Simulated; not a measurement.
**NaSbSe₂: density, localisation and related maps**

The calculation's input:

```
crystal:
  lattice:
    - [4.0995991139, 0.0, 0.0]
    - [0.0, 4.0995991139, 0.0]
    - [0.0, 0.0, 5.5922947103]
  atoms:
    - { symbol: Na, position: [0.0, 0.0, 0.0] }
    - { symbol: Sb, position: [0.5, 0.5, 0.5] }
    - { symbol: Se, position: [0.0, 0.0, 0.5] }
    - { symbol: Se, position: [0.5, 0.5, 0.0] }
basis:
  ecutwfc: 420
kpoints:
  mp_grid: { grid: [10, 10, 8] }
hamiltonian:
  xc: pbe
scf:
  occupations: { method: gaussian, width: 0.1 }
output:
  forces: true
  stress: true
  eigenvalues: true
  write_density: true
  write_potential: true
  elf: true
  volumetric_format: npy
relax:
  adjacent_minimum: "off"
  f_tol: 0.01
  max_steps: 30
  cell: { stress_tol: 0.1, fix: [volume] }
```

Run with:

```sh
dft run input.yaml --threads 1 --pin off --max-ram 2560MiB --backend cpu --events-out ev --progress --plain --runs-dir out
```

Below, planes, directions and counts refer to the conventional cell (a = 4.10 Å, b = 4.10 Å, c = 5.60 Å, α = 90.00°, β = 90.00°, γ = 90.00°).

The fields are those of the relaxed geometry.

Space group P4/mmm; a structure from a database of computed crystals, not necessarily the ambient phase; changed on purpose from its base cell (volume × 0.94, shape and atoms relaxed); computed pressure about 3 GPa in this cell.

Computed with DFT PBE, scalar-relativistic, plane waves, PAW.

In a PAW calculation such maps are meaningful between the atoms, not at the nuclei.

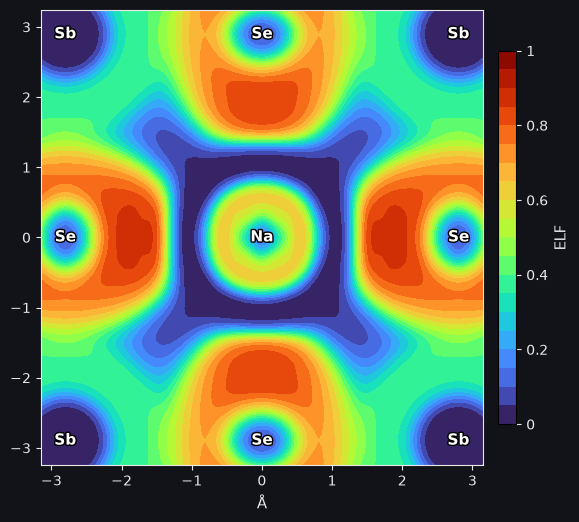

Figure 1. ELF on the (11̄0) plane of the conventional cell.

Question: Describe what can be read from this map.

Answer: The plane passes through Na, Sb and Se nuclei.
Na–Se (2.80 Å): the ELF is about 0.60 at the midpoint.
Sb–Se (2.80 Å): the ELF is about 0.50 at the midpoint.
Na–Se (2.90 Å): the ELF is about 0.60 at the midpoint.
Sb–Se (2.90 Å): the ELF is about 0.45 at the midpoint.
The features right at Na lie inside the PAW spheres, where the map follows smoothed inner orbitals and isn't to be read closely.

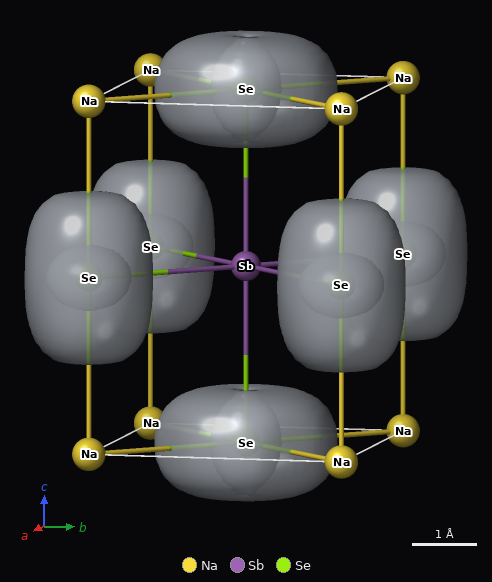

Figure 2. Isosurface of the electron localisation function at 0.7 (grey), seen slightly off an axis. Core shells and regions of very low density are left out. Sticks mark near contacts.

Question: What do the ELF domains correspond to?

Answer: The ELF exceeds this value in two regions wrapped around Se (the valence shell of each), counted in one cell of 4 atoms. Regions shared between cells count once.

Question: Metal or insulator at this level of theory?

Answer: It has no gap at the Fermi level at this level of theory.

The PBE fixed-volume relaxation behind this (4 atoms in its input) took 28 s on one thread of Intel Xeon 6975P-C (Granite Rapids). The host was shared with other jobs. The program was a development build.
